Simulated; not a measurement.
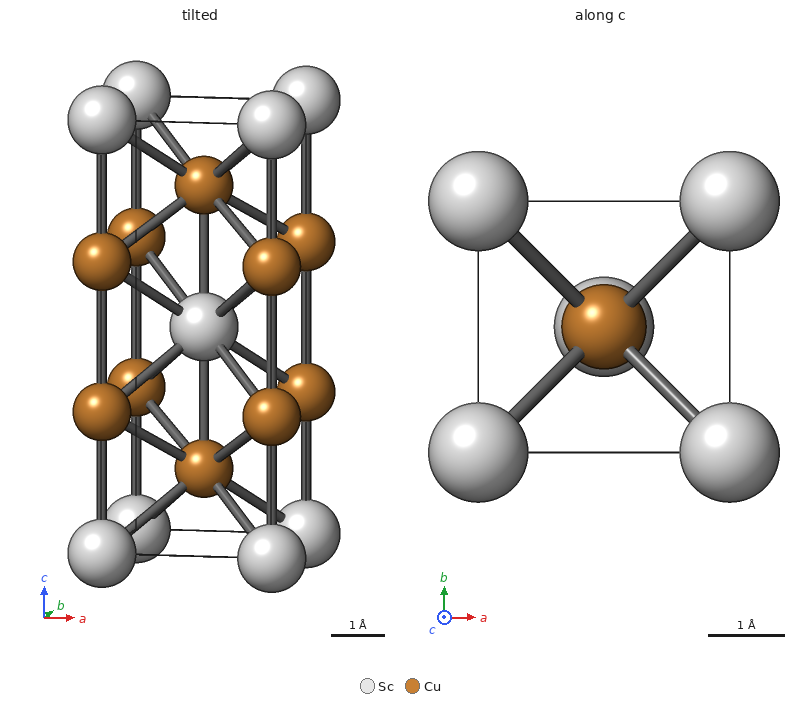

Structure drawing (ball-and-stick), viewed slightly off an axis and along the c axis. One conventional unit cell is framed, with atoms on its boundary repeated.

ScCu₂, space group I4/mmm (No. 139), a = 3.309 Å, b = 3.309 Å, c = 8.367 Å, α = 90.00°, β = 90.00°, γ = 90.00°. Source of the structure: a structure listed in the Materials Project. Earlier steps of the study may have refined or changed the cell and positions. It went into a calculation with the program.

This one geometry was computed with an electronic-structure code (DFT, plane waves, PAW) at three levels of theory: PBE, r2SCAN and PBEsol.

Which level gives the highest pressure at this volume, and what does that say about its equilibrium volume?

Highest: PBE (0.0 GPa), which points to the largest equilibrium volume. Lowest, with the smallest volume: PBEsol (-5.2 GPa). Levels within 0.5 GPa of each other can't be told apart.

How does the band gap change with the level of theory?

All levels give a metal.

Collect the results in a table.

| level | cutoff (eV) | k-mesh of the run's cell | gap (eV) | pressure (GPa) |
| --- | --- | --- | --- | --- |
| PBE | 420 | 20×20×20 | metal | 0.0 |
| r2SCAN | 500 | 20×20×20 | metal | -3.0 |
| PBEsol | 420 | 20×20×20 | metal | -5.2 |

Gaps are taken on the k-mesh, the band path or extra points of each run.

Wall times with 3 atoms in the input: PBEsol single point, 76 s; PBE single point, 82 s; r2SCAN single point, 2.4 min. They ran on one thread of Intel Xeon Platinum 8488C (Sapphire Rapids). The times give a sense of scale, and aren't a controlled comparison. The hosts were shared, and the program was a development build.
